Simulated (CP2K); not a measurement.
## Energy of KCl along an even scaling of the cell

System: KCl (2 atoms in the cell).
Method: Kohn-Sham DFT of a periodic cell, PBEsol, GTH-PBE with UZH-TZVP basis, no spin polarisation (CP2K 2026.2).

The 6 runs differ only in the geometry, by an even scaling of the cell at fixed fractional positions. The structure derives from an entry of the Crystallography Open Database.

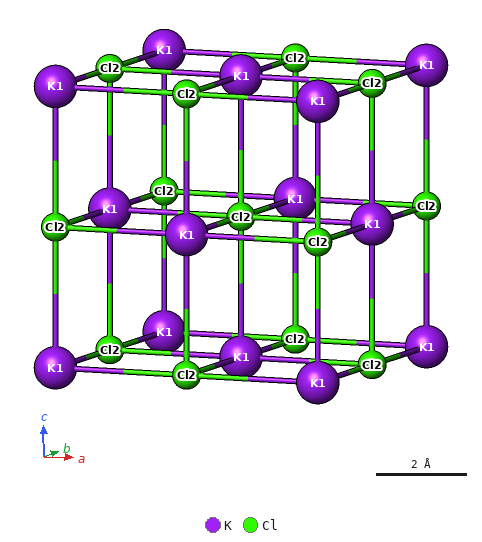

Figure 1. The structure of run 4 (ball-and-stick view of the cell 4 times as large as that of the calculation, set on its symmetry axes, seen at an oblique angle; atoms are numbered from 1 in the order of the input).

### Input of run 4
```
&GLOBAL
  PROJECT kcl_eos
  RUN_TYPE ENERGY_FORCE
  PRINT_LEVEL LOW
&END GLOBAL
&FORCE_EVAL
  METHOD QS
  STRESS_TENSOR ANALYTICAL
  &DFT
    BASIS_SET_FILE_NAME BASIS_MOLOPT_UZH
    POTENTIAL_FILE_NAME POTENTIAL_UZH
    WFN_RESTART_FILE_NAME previous-RESTART.kp
    &MGRID
      CUTOFF 450
      REL_CUTOFF 60
      NGRIDS 4
    &END MGRID
    &QS
      METHOD GPW
      EPS_DEFAULT 1.0E-10
    &END QS
    &KPOINTS
      SCHEME MONKHORST-PACK 7 7 7
      GAMMA_CENTERED T
      SYMMETRY T
      SYMMETRY_BACKEND SPGLIB
    &END KPOINTS
    &SCF
      SCF_GUESS RESTART
      EPS_SCF 1.0E-6
      MAX_SCF 100
      ADDED_MOS 10
      CHOLESKY OFF
      EPS_EIGVAL 1.0E-7
      &DIAGONALIZATION ON
        ALGORITHM STANDARD
      &END DIAGONALIZATION
      &MIXING ON
        METHOD BROYDEN_MIXING
        ALPHA 0.4
        BETA 1.5
        NBUFFER 8
      &END MIXING
      &SMEAR ON
        METHOD FERMI_DIRAC
        ELECTRONIC_TEMPERATURE 580.23
      &END SMEAR
    &END SCF
    &XC
      &XC_FUNCTIONAL
        &GGA_X_PBE_SOL
        &END GGA_X_PBE_SOL
        &GGA_C_PBE_SOL
        &END GGA_C_PBE_SOL
      &END XC_FUNCTIONAL
    &END XC
    &PRINT
      &KPOINTS ON
      &END KPOINTS
      &MULLIKEN ON
      &END MULLIKEN
      &MO ON
        ENERGIES T
        OCCUPATION_NUMBERS T
        &EACH
          QS_SCF 0
        &END EACH
        ADD_LAST NUMERIC
      &END MO
    &END PRINT
  &END DFT
  &SUBSYS
    &CELL
      ABC 4.4792501518 4.4792501518 4.4792501518
      ALPHA_BETA_GAMMA 59.9999999992 59.9999999997 60.0000000002
      PERIODIC XYZ
    &END CELL
    &COORD
      SCALED
      K   0.0000000000 0.0000000000 0.0000000000
      Cl  0.5000000000 0.5000000000 0.5000000000
    &END COORD
    &KIND K
      BASIS_SET TZVP-MOLOPT-PBE-GTH-q9
      POTENTIAL GTH-PBE-q9
    &END KIND
    &KIND Cl
      BASIS_SET TZVP-MOLOPT-PBE-GTH-q7
      POTENTIAL GTH-PBE-q7
    &END KIND
    &PRINT
      &ATOMIC_COORDINATES ON
      &END ATOMIC_COORDINATES
      &CELL ON
      &END CELL
    &END PRINT
  &END SUBSYS
  &PRINT
    &FORCES ON
    &END FORCES
    &STRESS_TENSOR ON
    &END STRESS_TENSOR
  &END PRINT
&END FORCE_EVAL
```

Command:
```bash
OMP_NUM_THREADS=1 cp2k.psmp -i kcl_eos.inp -o kcl_eos.out
```

Run 2 has the same physical settings and fractional positions; its lattice vectors (Å) are:
```
   4.389641    0.000000    0.000000
   2.194821    3.801541    0.000000
   2.194821    1.267180    3.584127
```

### Results, with one run withheld

| run | volume per atom (Å³) | free energy per atom, from the lowest run given (meV) | pressure (GPa) | gap on the mesh (eV) |
| --- | --- | --- | --- | --- |
| 1 | 29.282 | 3.63 | 0.91 | 5.18 |
| 2 | 29.905 | ? | ? | ? |
| 3 | 30.528 | 0.00 | 0.06 | 5.04 |
| 4 | 31.774 | 2.28 | −0.61 | 4.91 |
| 5 | 32.397 | 5.22 | −0.89 | 4.86 |
| 6 | 33.020 | 9.19 | −1.14 | 4.80 |

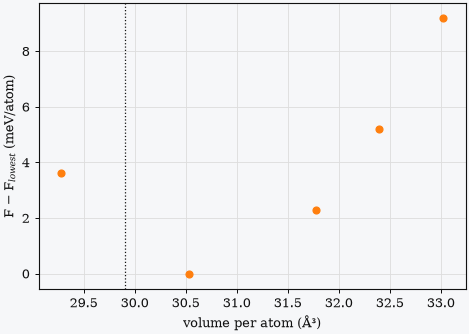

Figure 2. Free energy per atom of the runs given; the dotted line marks run 2.

Fit the runs given and predict run 2.

A cubic polynomial in V^(−2/3) (the Birch–Murnaghan form), fitted to the 5 runs given, misses them by under 0.01 meV per atom. With x = V^(−2/3) − 0.10058 Å⁻², it reads F = 0.92438 − 1179.7 x + 3.673e+05 x² + 1.7592e+06 x³ (meV per atom). At run 2 it gives 0.98 meV per atom, and the run itself gives 0.99. The slope of the fit gives a pressure −dF/dV of 0.46 GPa there, and the run prints 0.46 GPa. The fit has its minimum at 30.622 Å³ per atom, where V d²F/dV² gives 18.2 GPa: the bulk modulus at this level, since symmetry fixes the shape and the positions. The gap on the mesh goes, without turning, from 5.18 eV in run 1 to 4.80 eV in run 6; run 2 has 5.11 eV. These are gaps of this functional on this mesh, which can miss the band edges; they aren't the measured gap.

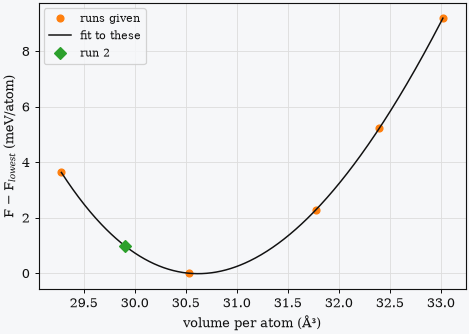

Figure 3. The fit and the withheld run.

### Some lines of the output (run 2)
```
[...]
 CELL| Volume [angstrom^3]:                                            59.809754
 CELL_REF| Volume [angstrom^3]:                                        59.809754
                        Smear method:                                FERMI_DIRAC
  Step     Update method      Time    Convergence         Total energy    Change
  Fermi energy:                                                 0.05421195684851
  Total energy:                                               -43.26608291661584
  Total energy (extrapolated to T->0):                        -43.26608291661584
 MO| E(Fermi):            0.054212 a.u.          1.475182 eV
```

Timing: 6 timed runs behind this (PBEsol single point; inputs of 2 atoms) took 31 to 38 s of wall time each (median 35 s), on one thread of Arm Neoverse V1. The hosts were shared with other jobs.
